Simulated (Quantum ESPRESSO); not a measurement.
## A series of single points on YbO

System: YbO (Fm-3m, 2 atoms in the cell).
Method: Kohn-Sham DFT of a periodic cell, PBE, SSSP 1.3 efficiency PBE, spin-polarised (Quantum ESPRESSO 7.5).

The 7 runs differ only in the geometry, by an even scaling of the cell at fixed fractional positions. The structure derives from an entry of the Crystallography Open Database.

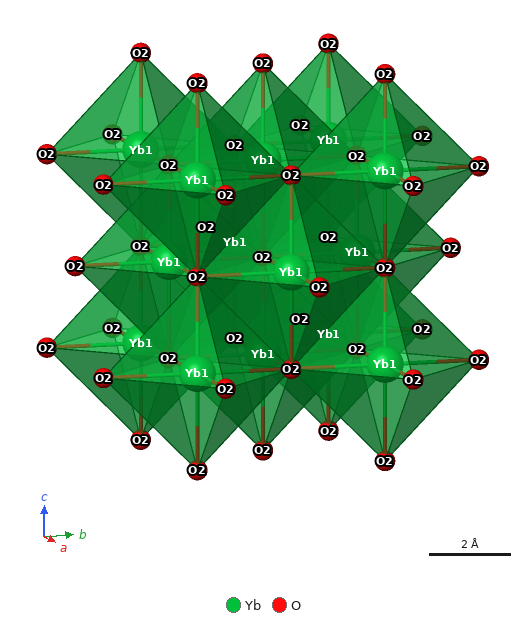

Figure 1. The structure of run 4 (polyhedral view of the cell 4 times as large as that of the calculation, set on its symmetry axes, seen slightly off an axis; polyhedra are completed across the faces of the cell; atoms are numbered from 1 in the order of the input).

**Input of run 4**
```
&CONTROL
  calculation = 'scf'
  prefix = 'pwscf'
  outdir = './tmp'
  pseudo_dir = './pseudo'
  tprnfor = .true.
  tstress = .true.
  disk_io = 'low'
/
&SYSTEM
  ibrav = 0
  nat = 2
  ntyp = 2
  ecutwfc = 55
  ecutrho = 440
  nbnd = 25
  occupations = 'smearing'
  smearing = 'fd'
  degauss = 0.00367493
  nspin = 2
  starting_magnetization(1) = 0.0417
  starting_magnetization(2) = 0
/
&ELECTRONS
  conv_thr = 4d-10
  electron_maxstep = 120
  mixing_beta = 0.3
/
ATOMIC_SPECIES
Yb   173.0540 Yb.paw.z_24.atompaw.wentzcovitch.v1.2.upf
O     15.9990 O.pbe-n-kjpaw_psl.0.1.UPF
CELL_PARAMETERS angstrom
   0.0000000000    2.4300000000    2.4300000000
   2.4300000000    0.0000000000    2.4300000000
   2.4300000000    2.4300000000    0.0000000000
ATOMIC_POSITIONS crystal
Yb     0.0000000000    0.0000000000    0.0000000000
O      0.5000000000    0.5000000000    0.5000000000
K_POINTS automatic
9 9 9 0 0 0
```

**File pp_density.in of run 4**
```
&INPUTPP
  prefix = 'pwscf'
  outdir = './tmp'
  filplot = 'density.dat'
  plot_num = 0
/
&PLOT
  nfile = 1
  filepp(1) = 'density.dat'
  iflag = 3
  output_format = 6
  fileout = 'density.cube'
/
```

**File pp_potential.in of run 4**
```
&INPUTPP
  prefix = 'pwscf'
  outdir = './tmp'
  filplot = 'potential.dat'
  plot_num = 11
/
&PLOT
  nfile = 1
  filepp(1) = 'potential.dat'
  iflag = 3
  output_format = 6
  fileout = 'potential.cube'
/
```

**File pp_spin.in of run 4**
```
&INPUTPP
  prefix = 'pwscf'
  outdir = './tmp'
  filplot = 'spin.dat'
  plot_num = 6
/
&PLOT
  nfile = 1
  filepp(1) = 'spin.dat'
  iflag = 3
  output_format = 6
  fileout = 'spin.cube'
/
```

Command:
```bash
OMP_NUM_THREADS=1 pw.x -in pw.in > pw.out
OMP_NUM_THREADS=1 pp.x -in pp_density.in > pp_density.out
OMP_NUM_THREADS=1 pp.x -in pp_potential.in > pp_potential.out
OMP_NUM_THREADS=1 pp.x -in pp_spin.in > pp_spin.out
```

Run 3 has the same physical settings and fractional positions; its lattice vectors (Å) are:
```
   0.000000    2.413691    2.413691
   2.413691    0.000000    2.413691
   2.413691    2.413691    0.000000
```

**Results, with one run withheld**

```csv
run,volume per atom (Å³),"free energy per atom, from the lowest run given (meV)",pressure (GPa)
1,13.488,5.01,3.92
2,13.775,0.00,1.36
3,14.062,?,?
4,14.349,3.48,−3.42
5,14.636,10.66,−4.99
6,14.923,20.73,−6.62
7,15.210,33.37,−8.03
```

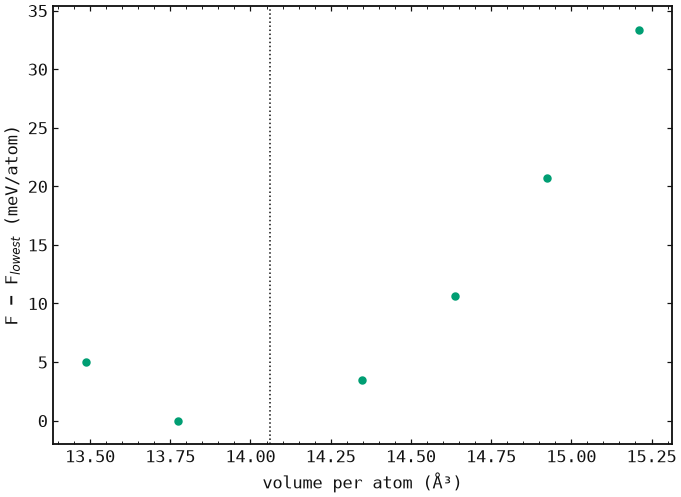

Figure 2. Free energy per atom of the runs given; the dotted line marks run 3.

What should run 3 give?

A cubic polynomial in V^(−2/3) (the Birch–Murnaghan form), fitted to the 6 runs given, misses them by at most 0.03 meV per atom. With x = V^(−2/3) − 0.16914 Å⁻², it reads F = 3.999 − 2606.9 x + 3.5318e+05 x² + 2.7911e+06 x³ (meV per atom). At run 3 it gives −0.27 meV per atom, and the run itself gives −0.31. The slope of the fit gives a pressure −dF/dV of −1.02 GPa there, and the run prints −1.08 GPa. The two needn't agree exactly: the fit is approximate, and the printed stress is taken on a finite basis. The fit has its minimum at 13.936 Å³ per atom, where V d²F/dV² gives 117 GPa: the bulk modulus at this level, since symmetry fixes the shape and the positions.

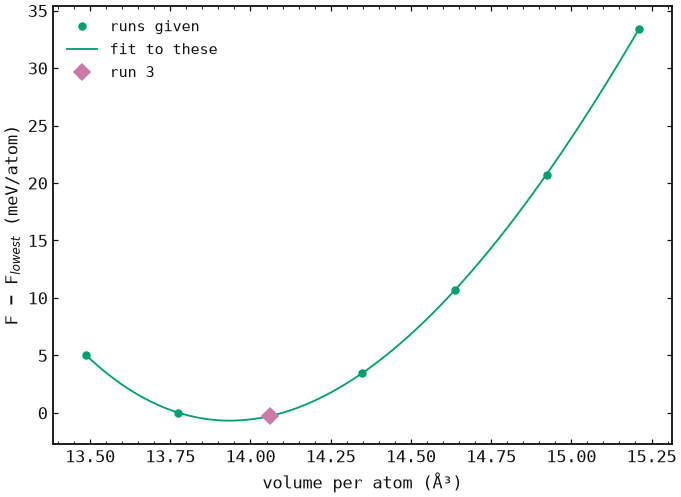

Figure 3. The fit and the withheld run.

**Some lines of the output (run 3)**
```
[...]
     total energy              =   -1053.04309857 Ry
     total energy              =   -1053.04415099 Ry
     total energy              =   -1053.04417155 Ry
     total energy              =   -1053.04414610 Ry
     total energy              =   -1053.04417740 Ry
     total energy              =   -1053.04417038 Ry
     total energy              =   -1053.04417535 Ry
     total energy              =   -1053.04417500 Ry
     total energy              =   -1053.04417534 Ry
     the Fermi energy is    17.9191 ev
!    total energy              =   -1053.04417534 Ry
     The total energy is F=E-TS. E is the sum of the following terms:
     Computing stress (Cartesian axis) and pressure
          total   stress  (Ry/bohr**3)                   (kbar)     P=      -10.82
```

Time and hardware: 7 timed runs behind this (PBE single point; inputs of 2 atoms) took 99 s to 2.3 min of wall time each (median 1.8 min), on one thread of Arm Neoverse V1. The hosts were shared with other jobs.
